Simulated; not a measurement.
System: ZrO.

```
Zr O
1.0
     4.65060    0.00000    0.00000
     0.00000    4.65060    0.00000
     0.00000    0.00000    4.65060
Zr O
4 4
Direct
  0.00000 0.00000 0.00000
  0.50000 0.50000 0.00000
  0.50000 0.00000 0.50000
  0.00000 0.50000 0.50000
  0.50000 0.00000 0.00000
  0.00000 0.50000 0.00000
  0.00000 0.00000 0.50000
  0.50000 0.50000 0.50000
```

Space group Fm-3m; computed pressure about −7 GPa in this cell.

All numbers below come from an electronic-structure code, Kohn-Sham DFT of a periodic cell, PBE, built-in PAW.

Question: What will maps of the valence pseudo-density and electron localisation function show?

Answer: Zr–O (2.33 Å): ρ at the midpoint is about 0.35 e/Å³; the ELF peaks at about 0.80 in the valence shell of O, 0.6 Å from its nucleus, and drops to about 0.10 between the two atoms: no shared electron pair shows on this line.

Question: Does the calculation make it a metal, or give it a gap?

Answer: It has no gap at the Fermi level in this calculation.

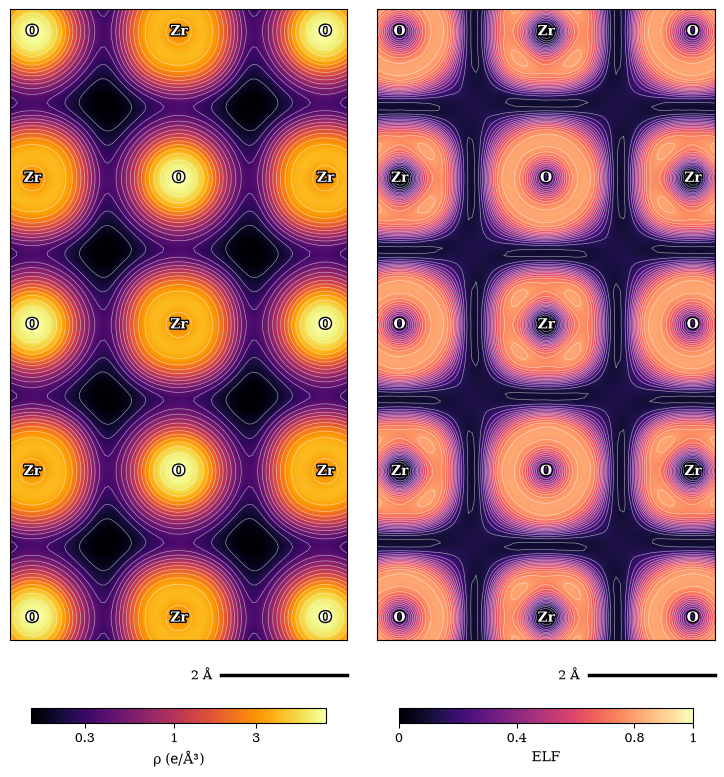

Computed valence pseudo-density and electron localisation function on the (001) plane of the conventional cell, in this order. 

In a PAW calculation such maps are meaningful between the atoms, not at the nuclei.

The PBE single point behind this (2 atoms in its input) needed 0.86 s of wall time on one thread of Intel Xeon 6975P-C (Granite Rapids). The command was `dft run input.yaml --threads 1 --pin off --max-ram 2560MiB --backend cpu --events-out ev --progress --plain --runs-dir out`. The host was shared with other jobs. The program was a development build.
